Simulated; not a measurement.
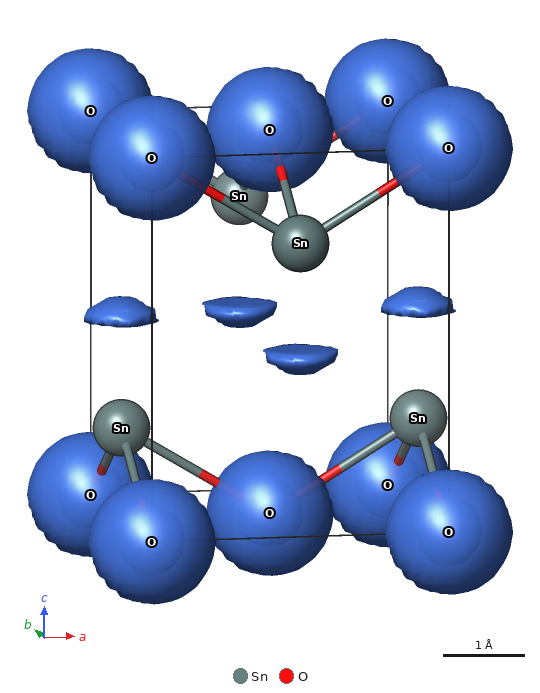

Figure. SnO. Isosurface of the ELF at 0.75 (blue), seen slightly off an axis. Only the valence region is drawn (cores and ρ < 0.01 e/Å³ removed). Sticks mark near contacts.

Space group P4/nmm; a cell that goes back to a database of computed crystals (as listed there, or changed since), not necessarily the ambient phase.

Theory: Kohn-Sham DFT of a periodic cell, r2SCAN with rVV10, built-in PAW.

Question: Describe the localisation domains.

Answer: The ELF exceeds this value in two lobes on Sn, pointing away from the bonds (lone pairs) and two regions wrapped around O (the valence shell of each), counted in one cell of 4 atoms. Any copies at cell faces, edges or corners count once. Along the contacts the grid gives the following. Sn–O (2.21 Å): the ELF peaks at about 0.85 in the valence shell of O, 0.6 Å from its nucleus, and is about 0.20 at the midpoint (no localised pair shows between them).

Question: Metal or insulator at this level of theory?

Answer: It is gapped, with a Kohn–Sham gap of 0.38 eV on the k-point mesh (the band edges may lie off the mesh, which would make the gap smaller).

Timing: the run behind this (4 atoms in its input) took 31 s of wall time on 2 threads of Intel Xeon at 2.5 GHz (Skylake/Cascade Lake), with a peak memory of 0.6 GiB. Command: `dft run input.yaml --threads 2 --pin off --max-ram 5120MiB --backend cpu --events-out ev --progress --plain --runs-dir out`. The host was shared, so the time is rough. The program was a development build.
